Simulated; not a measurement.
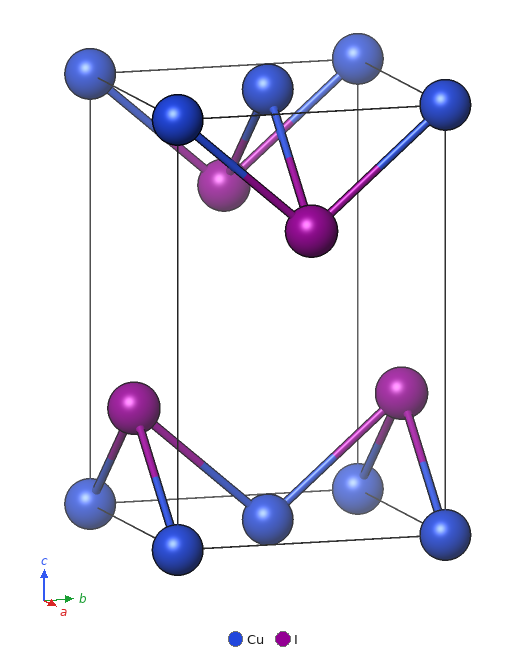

A ball-and-stick rendering, viewed slightly off an axis. The lines enclose the conventional unit cell; boundary atoms appear with their images. Cell: a = 4.02 Å, b = 4.02 Å, c = 6.23 Å, α = 90.00°, β = 90.00°, γ = 90.00°.

Origin of the cell: a structure listed in the Materials Project. Earlier steps of the study may have refined or changed the cell and positions. It was the input of a calculation with the program.

### In words:

Chemical formula CuI. The lattice is primitive tetragonal and the space group P4/nmm (No. 129). Counting shared atoms by their share gives 2 Cu, 2 I, or 4 atoms. The neighbours of Cu are four I in a distorted tetrahedral arrangement at about 2.6 Å. Each I atom has four Cu at about 2.6 Å around it. Some metal-metal contacts may not be counted. The contacts within bonding distance build CuI layers parallel to (001).

Method: DFT PBE+D3(BJ), scalar-relativistic, plane waves, PAW; wavefunction cutoff 420 eV, Brillouin-zone sampling on an 8×8×6 mesh, Gaussian smearing of 0.02 eV, no spin polarisation.

### Metal or not?

A semiconductor at this level, with a gap of 1.53 eV, direct.

### Predict the Bader charges.

Cu +0.30 e; I -0.30 e.

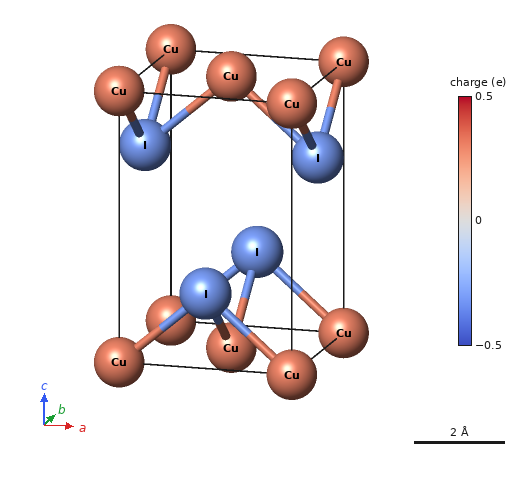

The atoms coloured by those charges. The run's cell of 4 atoms is drawn.

### Is the structure in equilibrium?

Yes. All forces vanish to within 0.01 eV/Å. The pressure is 0.0 GPa, close to zero.

The PBE+D3(BJ) single point behind this (4 atoms in its input) needed 84 s of wall time on one thread of Arm Neoverse V2, with a peak memory of 0.61 GiB. Command: `dft run input.yaml --threads 1 --pin off --max-ram 2560MiB --backend cpu --events-out ev --progress --plain --runs-dir out`. The host was shared, and the program was a development build.
